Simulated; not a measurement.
CaZrS$_{3}$: optical-spectrum calculation

System: CaZrS$_{3}$ (Pnma, 20 atoms in the cell).
Method: DFT PBE, scalar-relativistic, plane waves, PAW, no spin polarisation.

The structure derives from a Materials Project entry. Figures and captions count atoms from 1; the log counts them from 0 in places.

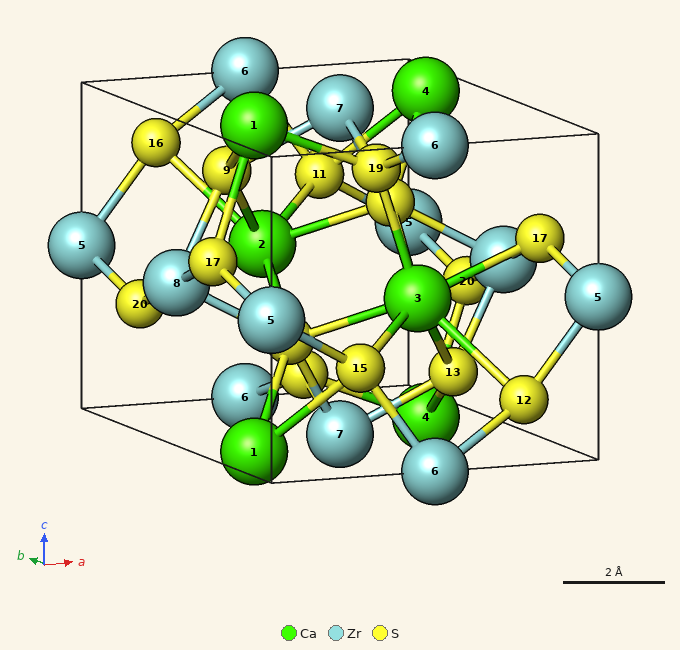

The structure as given in the input (ball-and-stick view of the cell of the calculation, seen slightly off an axis; atoms are numbered from 1 in the order of the input).

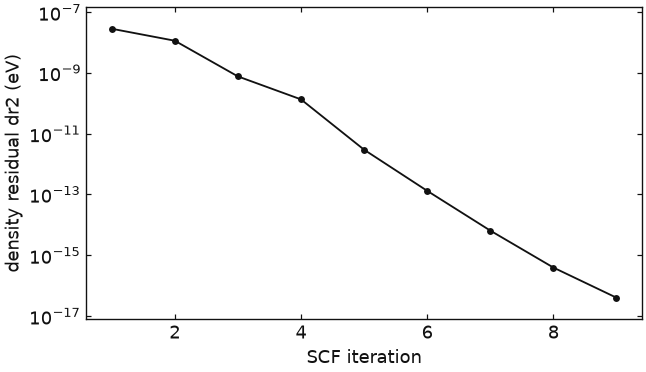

Convergence of the self-consistent field: density residual dr2 against the SCF iteration. The residual falls at every step.

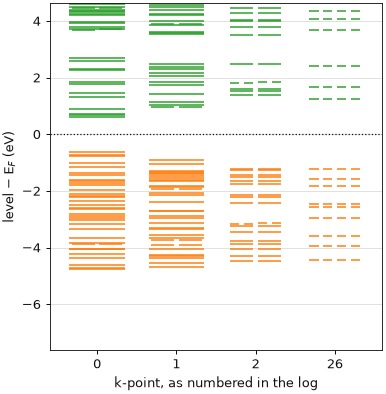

Kohn–Sham levels near the Fermi level (dotted) at the few k-points that the log prints; levels within 0.02 eV of each other stand side by side. Among these points the highest filled and lowest empty levels are 1.24 eV apart, which is the gap on the mesh.

The input that produced these results follows, with the program's output.

**The input**
```yaml
crystal:
  lattice:
    - [7.0660191198, 0.0, 0.0]
    - [0.0, 9.6447571875, 0.0]
    - [0.0, 0.0, 6.576661715]
  atoms:
    - { symbol: Ca, position: [0.0924093817, 0.25, 0.0330240951] }
    - { symbol: Ca, position: [0.4075906183, 0.75, 0.5330240951] }
    - { symbol: Ca, position: [0.5924093817, 0.25, 0.4669759049] }
    - { symbol: Ca, position: [0.9075906183, 0.75, 0.9669759049] }
    - { symbol: Zr, position: [0.0, 0.0, 0.5] }
    - { symbol: Zr, position: [0.5, 0.0, 0.0] }
    - { symbol: Zr, position: [0.5, 0.5, 0.0] }
    - { symbol: Zr, position: [0.0, 0.5, 0.5] }
    - { symbol: S, position: [0.1907630547, 0.5636807114, 0.8162454927] }
    - { symbol: S, position: [0.3092369453, 0.4363192886, 0.3162454927] }
    - { symbol: S, position: [0.6907630547, 0.9363192886, 0.6837545073] }
    - { symbol: S, position: [0.8092369453, 0.0636807114, 0.1837545073] }
    - { symbol: S, position: [0.8092369453, 0.4363192886, 0.1837545073] }
    - { symbol: S, position: [0.6907630547, 0.5636807114, 0.6837545073] }
    - { symbol: S, position: [0.3092369453, 0.0636807114, 0.3162454927] }
    - { symbol: S, position: [0.1907630547, 0.9363192886, 0.8162454927] }
    - { symbol: S, position: [0.9661429273, 0.25, 0.6243587848] }
    - { symbol: S, position: [0.5338570727, 0.75, 0.1243587848] }
    - { symbol: S, position: [0.4661429273, 0.25, 0.8756412152] }
    - { symbol: S, position: [0.0338570727, 0.75, 0.3756412152] }
basis:
  ecutwfc: 420
kpoints:
  mp_grid: { grid: [4, 4, 4] }
hamiltonian:
  xc: pbe
scf:
  occupations: { method: gaussian, width: 0.02 }
  n_extra_bands: 80
output:
  forces: false
  stress: false
  eigenvalues: true
  optics: { e_range: [0, 14], sigma: 0.1, nscf_kmesh: { grid: [6, 6, 6] } }
checkpoint:
  read: start.run
  write: ck
  compress: false
  write_wavefunctions: false
  write_every: 100000
```

Run as:
```bash
dft run input.yaml --threads 8 --pin off --max-ram 22528MiB --backend cpu --events-out ev --progress --plain --runs-dir out
```

**Output**
```
Warning: checkpoint.read: basis.xc_grid differs: saved 2, current 1 (points along each axis for each point of the dense box; where the key is left out runs that use forces, runs that use the stress, dielectric runs by a finite field, finite-displacement phonons, runs of phonons.displacement_patterns under a GGA or a meta-GGA, phonons by method: dfpt, dielectric runs by the response, runs on support functions, runs on PAW files under a meta-GGA or a hybrid on one, runs at kind: all_electron or under a hybrid on a GGA, runs under a text's formulas of a gradient, and runs on PAW files that evaluate rPW86 or Becke's exchange or LYP's correlation can take a finer level, which can go by the root key accuracy; a number is taken as typed: the saved number, typed, holds this deck to the state's level, where the deck is accepted there); the SCF iterates at this deck's level from the saved density; a trajectory continued from that state goes on on another energy surface; basis.xc_grid: 2, typed and accepted, keeps it on the saved one
scf.n_extra_bands = 80 over 80 filled bands (N_el = 160.0): the run solves 160 bands
Engine: dft, aarch64-unknown-linux-gnu
Pseudopotentials: kind: paw
Pseudopotential: Ca, paw, valence charge 10, recommended cutoff 420 eV (normal), Ca.paw
Pseudopotential: Zr, paw, valence charge 12, recommended cutoff 420 eV (normal), Zr.paw
Pseudopotential: S, paw, valence charge 6, recommended cutoff 420 eV (normal), S.paw
Functional definition: PBE
  parameter kappa = 0.804
  parameter beta = 0.06672455060314922
  exchange = pbe_x(kappa = kappa, mu = beta*pi^2/3)
  correlation = pbe_c(beta = beta)
Crystal: 20 atoms, lattice volume = 448.200 Å³
Basis set: ecut = 420 eV, 8711 PW (Γ)
Bands: 160, of which v1, the nominal top of the filled ones, is band 80 counted from 1 (79 counted from 0)
Symmetry: 8 space group operations
Space group: Pnma (ITA 62), of the structure as read, at distance tolerance 7.7e-5 Å
k-points: 27 of 64
Non-local potential: Ca, projectors of the file, l = 0: 3, l = 1: 2, l = 2: 2
Non-local potential: Zr, projectors of the file, l = 0: 3, l = 1: 2, l = 2: 2, l = 3: 2
Non-local potential: S, projectors of the file, l = 0: 2, l = 1: 2, l = 2: 2
PAW form: soft (Blöchl's): semilocal exchange-correlation on the pseudo side does not see the compensation charge
PAW one-centre angular grid: Ca, 110 points (default); XC on 64 Gauss nodes
PAW one-centre angular grid: Zr, 590 points (default); XC on 64 Gauss nodes
PAW one-centre angular grid: S, 110 points (default); XC on 64 Gauss nodes
Initial density: read from a saved state, or passed on in memory by an earlier SCF of this step, an earlier step, the calling program or the single point that the run made first
Initial wavefunctions: pseudopotential atomic-orbital guess
Functional: x = pbe(κ = 0.804, μ = 0.2195149727645171), c = pbe(β = 0.06672455060314922)
iter 1 solved again at ethr=8.84e-8 eV; its pass at ethr=3.10e-3 eV (dr2=1.41e-4 eV) is discarded
SCF iter   1: F=—  HF=-34862.959320 eV  |F-HF|=—  |Δ(HF+E_count)|=         —  Δρ=2.36e-6  dr2=2.85e-8  ethr=8.84e-8  ⟨swp⟩=6.7  Hψ=36109  notcnv=0  defer=1
eigensolver tolerance schedule: the retry pair's looser diagonalisation over-reported the residual by 4959.29 of it (diagonalisation noise at 0.16 of the residual, at the tolerance the schedule requests for it); recorded, not acted on — ethr = c·dr2/N_el stays at c = 1.0e-1
preconditioner: auto → Resta (q_TF=auto, 2.298 Å⁻¹)  ε∞=3.3  [insulator: Δε(μ)=1.235 eV  Ē_g=11.368 eV  σ=0.020 eV  W_gap=1.00  n_scr=94 (ndim 8)  ℏωp=17.2 eV  f_vac=0.000  D(μ)=0.00/eV (n_scr^D=0)  ε∞_Penn≈3.3]
SCF iter   2: F=—  HF=-34862.959570 eV  |F-HF|=—  |Δ(HF+E_count)|=   2.50e-4  Δρ=1.42e-6  dr2=1.15e-8  ethr=1.78e-11  ⟨swp⟩=3.0  Hψ=7211  notcnv=0
SCF iter   3: F=—  HF=-34862.959570 eV  |F-HF|=—  |Δ(HF+E_count)|=   9.10e-9  Δρ=3.48e-7  dr2=7.70e-10  ethr=7.19e-12  ⟨swp⟩=2.0  Hψ=5214  notcnv=0
SCF iter   4: F=—  HF=-34862.959570 eV  |F-HF|=—  |Δ(HF+E_count)|=  4.37e-10  Δρ=1.51e-7  dr2=1.35e-10  ethr=1.00e-12  ⟨swp⟩=2.2  Hψ=4797  notcnv=0
iter 5 did not close the SCF: its close was put off for the readings that it lacked (scf_convergence_deferred on its scf_iter line)
SCF iter   5: F=-34862.959570 eV  HF=-34862.959570 eV  |F-HF|=0.00e0  |Δ(HF+E_count)|=  2.91e-11  Δρ=2.18e-8  dr2=2.98e-12  ethr=1.00e-12  ⟨swp⟩=1.0  Hψ=4244  notcnv=0
iter 6 did not close the SCF: its close was put off for the readings that it lacked (scf_convergence_deferred on its scf_iter line)
SCF iter   6: F=-34862.959570 eV  HF=-34862.959570 eV  |F-HF|=7.28e-12  |Δ(HF+E_count)|=    0.00e0  Δρ=4.48e-9  dr2=1.32e-13  ethr=1.00e-12  ⟨swp⟩=1.0  Hψ=4244  notcnv=0
iter 7 did not close the SCF: its close was put off for the readings that it lacked (scf_convergence_deferred on its scf_iter line)
SCF iter   7: F=-34862.959570 eV  HF=-34862.959570 eV  |F-HF|=7.28e-12  |Δ(HF+E_count)|=    0.00e0  Δρ=1.13e-9  dr2=6.48e-15  ethr=1.00e-12  ⟨swp⟩=1.0  Hψ=4244  notcnv=0
iter 8 did not close the SCF: its close was put off for the readings that it lacked (scf_convergence_deferred on its scf_iter line)
SCF iter   8: F=-34862.959570 eV  HF=-34862.959570 eV  |F-HF|=2.18e-11  |Δ(HF+E_count)|=  7.28e-12  Δρ=2.80e-10  dr2=3.94e-16  ethr=1.00e-12  ⟨swp⟩=1.0  Hψ=4244  notcnv=0
SCF iter   9: F=-34862.959570 eV  HF=-34862.959570 eV  |F-HF|=7.28e-12  |Δ(HF+E_count)|=  7.28e-12  Δρ=9.12e-11  dr2=4.01e-17  ethr=1.00e-12  ⟨swp⟩=2.9  Hψ=10456  notcnv=0
SCF 1 converged in 9 iterations: F = -34862.959570 eV  dr2 = 4.01e-17
  greatest PAW one-centre occupation: 0.995 electrons in one spin orbital (limit 2), on the Zr atom at site 5 (counted from 0), in its partial waves of l = 0
NSCF: frozen V_eff on 64 k-points
Optics k sum: 0 of 64 k-points
Optics k sum: 4 of 64 k-points
Optics k sum: 7 of 64 k-points
Optics k sum: 10 of 64 k-points
Optics k sum: 13 of 64 k-points
Optics k sum: 16 of 64 k-points
Optics k sum: 20 of 64 k-points
Optics k sum: 23 of 64 k-points
Optics k sum: 26 of 64 k-points
Optics k sum: 29 of 64 k-points
Optics k sum: 32 of 64 k-points
Optics k sum: 36 of 64 k-points
Optics k sum: 39 of 64 k-points
Optics k sum: 42 of 64 k-points
Optics k sum: 45 of 64 k-points
Optics k sum: 48 of 64 k-points
Optics k sum: 52 of 64 k-points
Optics k sum: 55 of 64 k-points
Optics k sum: 58 of 64 k-points
Optics k sum: 61 of 64 k-points
Optics k sum: 64 of 64 k-points
Optics k sum: 0 of 64 k-points
Optics k sum: 4 of 64 k-points
Optics k sum: 7 of 64 k-points
Optics k sum: 10 of 64 k-points
Optics k sum: 13 of 64 k-points
Optics k sum: 16 of 64 k-points
Optics k sum: 20 of 64 k-points
Optics k sum: 23 of 64 k-points
Optics k sum: 26 of 64 k-points
Optics k sum: 29 of 64 k-points
Optics k sum: 32 of 64 k-points
Optics k sum: 36 of 64 k-points
Optics k sum: 39 of 64 k-points
Optics k sum: 42 of 64 k-points
Optics k sum: 45 of 64 k-points
Optics k sum: 48 of 64 k-points
Optics k sum: 52 of 64 k-points
Optics k sum: 55 of 64 k-points
Optics k sum: 58 of 64 k-points
Optics k sum: 61 of 64 k-points
Optics k sum: 64 of 64 k-points
SCF converged after 9 iterations
Free energy (F): -34862.959570 eV
Harris-Foulkes:  -34862.959570 eV  (|F-HF|=7.28e-12)
Internal energy: -34862.959570 eV  (E = F + TS)
E sigma→0 (E₀):  -34862.959570 eV
Fermi energy:    7.641309 eV
--- Per-component energies (eV) ---
  E_band       = -1158.830594
  E_kinetic    = 3729.456687
  E_local      = -7674.537040  (includes V_loc(G=0)·N_el)
  E_nonlocal   = 903.276369
  E_hartree    = 2513.578912
  E_xc         = -2370.784296
  E_vxc        = -2510.226878  (∫ρ·V_xc dr)
  E_paw        = -22449.487340  (= ΣΔE_a)
  E_vpaw       = -633.957644  (= ΣTr[D̂ρ^β])
  E_aug_tail   = 0.000088  (compensation charges beyond the density's cutoff)
  E_ewald      = -9514.462951
  E_smearing   = -0.000000  (= −TS)
  E_closure    = -0.000000  (closes the sum)
  Σ components = -34862.959570   (vs F -34862.959570, Δ=0.00e0)
--- Band table (eV; the first three rows and the last of 27) ---
  k-point 0: bands = ["-41.9771", "-41.9768", "-41.9766", "-41.9763", "-32.7649", "-32.7647", "-32.7640", "-32.7638", "-20.0322", "-20.0310", "-20.0155", "-20.0146", "-20.0081", "-20.0068", "-19.9998", "-19.9955", "-19.9878", "-19.9822", "-19.9795", "-19.9772", "-13.8101", "-13.8041", "-13.8029", "-13.8000", "-13.7984", "-13.7929", "-13.7876", "-13.7871", "-13.7808", "-13.7805", "-13.7580", "-13.7575", "-5.3125", "-4.7877", "-4.4439", "-4.3635", "-4.2849", "-4.2619", "-4.2143", "-4.1405", "-4.0681", "-3.9969", "-3.9842", "-3.9531", "2.8692", "2.9342", "3.0304", "3.2783", "3.4107", "3.5767", "3.6024", "3.7673", "3.7741", "3.8152", "3.9926", "4.2894", "4.4901", "4.6266", "4.6962", "4.7530", "4.8261", "5.0072", "5.0477", "5.1469", "5.2717", "5.4104", "5.4531", "5.5480", "5.6738", "5.8604", "5.9239", "6.0032", "6.0279", "6.1988", "6.2795", "6.4947", "6.6419", "6.8722", "6.9054", "7.0238", "8.2588", "8.3093", "8.3391", "8.5380", "8.9714", "9.1077", "9.4298", "9.4790", "9.8988", "9.9304", "10.2338", "10.3473", "11.3343", "11.3521", "11.3613", "11.4167", "11.5732", "11.6099", "11.8356", "11.8730", "11.9735", "11.9955", "12.0213", "12.0911", "12.1077", "12.1522", "12.2344", "12.5338", "12.5361", "12.5977", "12.6271", "12.6732", "12.7047", "12.8168", "13.1280", "13.2093", "13.2515", "13.3737", "13.4245", "13.9509", "14.0410", "14.1532", "14.2898", "14.3556", "14.4062", "14.4140", "14.6981", "14.8999", "14.9771", "15.0949", "15.2278", "15.2780", "15.3073", "15.3918", "15.8231", "16.0522", "16.3064", "16.4395", "16.5440", "16.5963", "16.6002", "16.6721", "16.6885", "16.8462", "17.1274", "17.5622", "17.6560", "17.6817", "17.7263", "17.7543", "17.7555", "17.8289", "17.8459", "18.2026", "18.2199", "18.3951", "18.5131", "18.6456", "18.8003", "18.8185"]
  k-point 1: bands = ["-41.9770", "-41.9768", "-41.9766", "-41.9764", "-32.7648", "-32.7647", "-32.7640", "-32.7639", "-20.0296", "-20.0285", "-20.0176", "-20.0167", "-20.0076", "-20.0068", "-19.9978", "-19.9939", "-19.9886", "-19.9823", "-19.9822", "-19.9791", "-13.8087", "-13.8025", "-13.8022", "-13.8008", "-13.7966", "-13.7934", "-13.7899", "-13.7893", "-13.7788", "-13.7784", "-13.7603", "-13.7599", "-5.1874", "-4.6813", "-4.5485", "-4.3380", "-4.2751", "-4.2682", "-4.1895", "-4.1706", "-4.0933", "-4.0875", "-4.0291", "-4.0042", "2.9665", "3.0878", "3.2658", "3.3572", "3.3790", "3.6032", "3.7262", "3.7274", "3.8973", "3.8999", "3.9657", "4.0900", "4.3123", "4.3328", "4.4996", "4.6832", "4.7708", "4.9279", "4.9481", "5.2379", "5.5141", "5.5665", "5.7014", "5.7092", "5.7615", "5.8169", "5.9875", "6.0161", "6.0792", "6.1504", "6.2273", "6.2797", "6.3218", "6.3580", "6.5892", "6.7492", "8.5970", "8.6012", "8.6889", "8.7924", "9.0537", "9.3673", "9.5013", "9.6948", "9.7930", "9.9560", "10.0022", "10.1121", "11.1727", "11.2054", "11.2603", "11.4986", "11.5378", "11.5478", "11.6250", "11.8366", "11.8787", "12.0360", "12.1272", "12.2173", "12.2824", "12.3368", "12.3620", "12.4405", "12.5112", "12.6633", "12.6818", "12.7342", "12.9091", "13.0638", "13.0641", "13.0895", "13.1862", "13.1961", "13.5139", "13.5820", "13.5991", "13.8802", "13.9777", "14.2080", "14.2578", "14.4597", "14.6493", "15.0819", "15.1189", "15.1536", "15.3413", "15.4754", "15.8373", "15.8412", "15.9451", "16.0688", "16.2679", "16.4796", "16.5381", "16.6206", "16.8858", "17.0050", "17.0265", "17.0324", "17.0925", "17.1125", "17.3155", "17.3988", "17.5651", "17.7000", "17.9087", "17.9237", "17.9668", "17.9792", "18.1209", "18.2819", "18.6063", "18.7313", "18.8568", "18.9183"]
  k-point 2: bands = ["-41.9768", "-41.9768", "-41.9766", "-41.9766", "-32.7647", "-32.7647", "-32.7640", "-32.7640", "-20.0234", "-20.0234", "-20.0224", "-20.0224", "-20.0069", "-20.0069", "-19.9925", "-19.9925", "-19.9886", "-19.9886", "-19.9816", "-19.9816", "-13.8056", "-13.8056", "-13.7980", "-13.7980", "-13.7948", "-13.7948", "-13.7939", "-13.7939", "-13.7754", "-13.7754", "-13.7634", "-13.7634", "-4.8699", "-4.8699", "-4.4069", "-4.4069", "-4.2891", "-4.2891", "-4.2389", "-4.2389", "-4.1040", "-4.1040", "-4.0569", "-4.0569", "3.1626", "3.1626", "3.3471", "3.3471", "3.5809", "3.5809", "3.7719", "3.7719", "3.8633", "3.8633", "4.1919", "4.1919", "4.3866", "4.3866", "4.4855", "4.4855", "4.4948", "4.4948", "5.2172", "5.2172", "5.4126", "5.4126", "5.5089", "5.5089", "5.8808", "5.8808", "5.9774", "5.9774", "6.1463", "6.1463", "6.2122", "6.2122", "6.3766", "6.3766", "6.4099", "6.4099", "9.0234", "9.0234", "9.1626", "9.1626", "9.2401", "9.2401", "9.4572", "9.4572", "9.4730", "9.4730", "10.1211", "10.1211", "11.1624", "11.1624", "11.4258", "11.4258", "11.6422", "11.6422", "11.6702", "11.6702", "11.9130", "11.9130", "12.0946", "12.0946", "12.3307", "12.3307", "12.4132", "12.4132", "12.4753", "12.4753", "12.8962", "12.8962", "12.9237", "12.9237", "13.0850", "13.0850", "13.1086", "13.1086", "13.1741", "13.1741", "14.0555", "14.0555", "14.0925", "14.0925", "14.3525", "14.3525", "14.7175", "14.7175", "15.2913", "15.2913", "15.6434", "15.6434", "15.8753", "15.8753", "16.1839", "16.1839", "16.5375", "16.5375", "16.5838", "16.5838", "16.7401", "16.7401", "16.8642", "16.8642", "17.3134", "17.3134", "17.3425", "17.3425", "17.5208", "17.5208", "17.8621", "17.8621", "18.0802", "18.0802", "18.1978", "18.1978", "18.5716", "18.5716", "18.8824", "18.8824"]
  k-point 26: bands = ["-41.9767", "-41.9767", "-41.9767", "-41.9767", "-32.7643", "-32.7643", "-32.7643", "-32.7643", "-20.0260", "-20.0260", "-20.0260", "-20.0260", "-19.9971", "-19.9971", "-19.9971", "-19.9971", "-19.9846", "-19.9846", "-19.9846", "-19.9846", "-13.8016", "-13.8016", "-13.8016", "-13.8016", "-13.7989", "-13.7989", "-13.7989", "-13.7989", "-13.7651", "-13.7651", "-13.7651", "-13.7651", "-4.6266", "-4.6266", "-4.6266", "-4.6266", "-4.2632", "-4.2632", "-4.2632", "-4.2632", "-4.1039", "-4.1039", "-4.1039", "-4.1039", "3.1970", "3.1970", "3.1970", "3.1970", "3.6846", "3.6846", "3.6846", "3.6846", "4.0503", "4.0503", "4.0503", "4.0503", "4.6763", "4.6763", "4.6763", "4.6763", "5.0614", "5.0614", "5.0614", "5.0614", "5.1691", "5.1691", "5.1691", "5.1691", "5.8120", "5.8120", "5.8120", "5.8120", "6.0580", "6.0580", "6.0580", "6.0580", "6.4087", "6.4087", "6.4087", "6.4087", "8.8801", "8.8801", "8.8801", "8.8801", "9.3051", "9.3051", "9.3051", "9.3051", "10.0402", "10.0402", "10.0402", "10.0402", "11.3367", "11.3367", "11.3367", "11.3367", "11.7087", "11.7087", "11.7087", "11.7087", "12.0103", "12.0103", "12.0103", "12.0103", "12.3181", "12.3181", "12.3181", "12.3181", "12.6376", "12.6376", "12.6376", "12.6376", "13.1363", "13.1363", "13.1363", "13.1363", "13.3170", "13.3170", "13.3170", "13.3170", "14.2339", "14.2339", "14.2339", "14.2339", "14.8319", "14.8319", "14.8319", "14.8319", "15.6955", "15.6955", "15.6955", "15.6955", "15.9498", "15.9498", "15.9498", "15.9498", "16.3572", "16.3572", "16.3572", "16.3572", "16.6331", "16.6331", "16.6331", "16.6331", "17.0857", "17.0857", "17.0857", "17.0857", "17.3490", "17.3490", "17.3490", "17.3490", "17.9973", "17.9973", "17.9973", "17.9973", "18.3088", "18.3088", "18.3088", "18.3088"]
```

**Results in brief**

```tsv
quantity	value
outcome	converged
space group (tolerance 0.01 Å)	Pnma (62)
electrons treated	160
free energy	−34862.9596 eV
Fermi energy	7.641 eV
gap on the k-point mesh	1.24 eV
hardware	8 threads of Arm Neoverse V2, 24 GiB of memory available, shared host
wall time	8.6 min (CPU time 64 min)
peak memory	8.6 GiB
```
